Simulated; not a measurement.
System: Bi₂Se₃.

```
Bi Se
1.0
     4.18917    4.83723   10.50463
     2.09458    6.04654  -10.50463
   -12.56750    0.00000    0.00000
Bi Se
18 27
Direct
  0.65876 0.47299 0.79842
  0.65876 0.47299 0.46508
  0.99209 0.80633 0.79842
  0.65876 0.47299 0.13175
  0.99209 0.80633 0.46508
  0.32542 0.13966 0.79842
  0.99209 0.80633 0.13175
  0.32542 0.13966 0.46508
  0.32542 0.13966 0.13175
  0.00791 0.19367 0.86825
  0.00791 0.19367 0.53492
  0.34124 0.52701 0.86825
  0.00791 0.19367 0.20158
  0.34124 0.52701 0.53492
  0.67458 0.86034 0.86825
  0.34124 0.52701 0.20158
  0.67458 0.86034 0.53492
  0.67458 0.86034 0.20158
  0.00000 0.00000 0.66667
  0.00000 0.00000 0.33333
  0.33333 0.33333 0.66667
  0.00000 0.00000 0.00000
  0.33333 0.33333 0.33333
  0.66667 0.66667 0.66667
  0.33333 0.33333 0.00000
  0.66667 0.66667 0.33333
  0.66667 0.66667 0.00000
  0.36975 0.70420 0.74062
  0.36975 0.70420 0.40728
  0.70308 0.03754 0.74062
  0.36975 0.70420 0.07395
  0.70308 0.03754 0.40728
  0.03641 0.37087 0.74062
  0.70308 0.03754 0.07395
  0.03641 0.37087 0.40728
  0.03641 0.37087 0.07395
  0.29692 0.96246 0.92605
  0.29692 0.96246 0.59272
  0.63025 0.29580 0.92605
  0.29692 0.96246 0.25938
  0.63025 0.29580 0.59272
  0.96359 0.62913 0.92605
  0.63025 0.29580 0.25938
  0.96359 0.62913 0.59272
  0.96359 0.62913 0.25938
```

Space group R-3m; a cell that goes back to a database of computed crystals (as listed there, or changed since), not necessarily the ambient phase.

Computed with DFT PBE, scalar-relativistic, plane waves, PAW.

**Predict the valence pseudo-density and electron localisation function between the atoms.**

Bi–Se (3.11 Å): the density is about 0.21 e/Å³ at the midpoint; the ELF is about 0.30 at the midpoint.

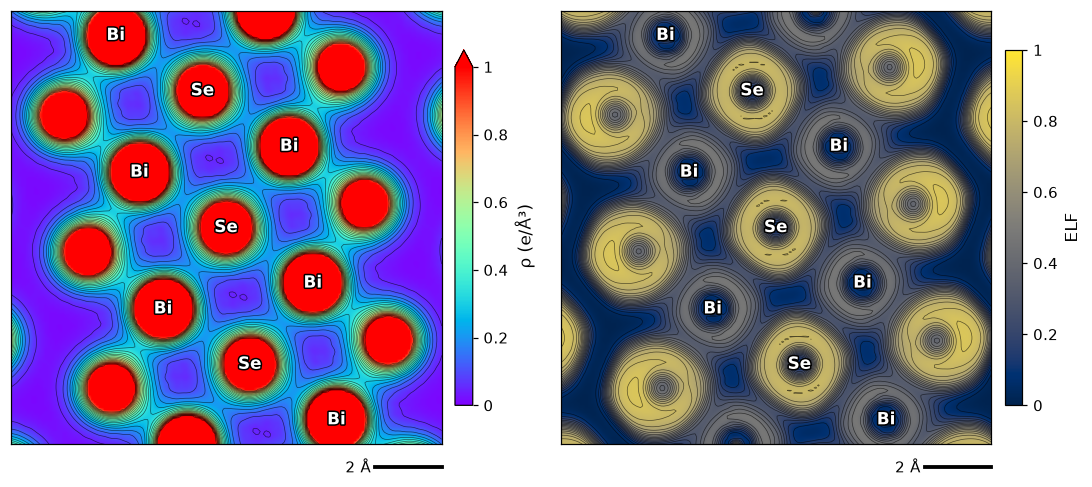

Computed valence pseudo-density and electron localisation function on the (100) plane of the calculation cell, in this order. Atoms just off the plane (Se, 0.3 Å away) can leave unmarked features too.

In a PAW calculation such maps are meaningful between the atoms, not at the nuclei.

Time and hardware: a run of the PBE single point behind this (45 atoms in its input) needed 25 s on 4 threads of AMD EPYC 9R45 (Zen 5), with a peak memory of 7.7 GiB. The command was `dft run input.yaml --threads 4 --pin off --max-ram 10240MiB --backend cpu --events-out ev --progress --plain --runs-dir out`. The host was shared with other jobs. The program was a development build.
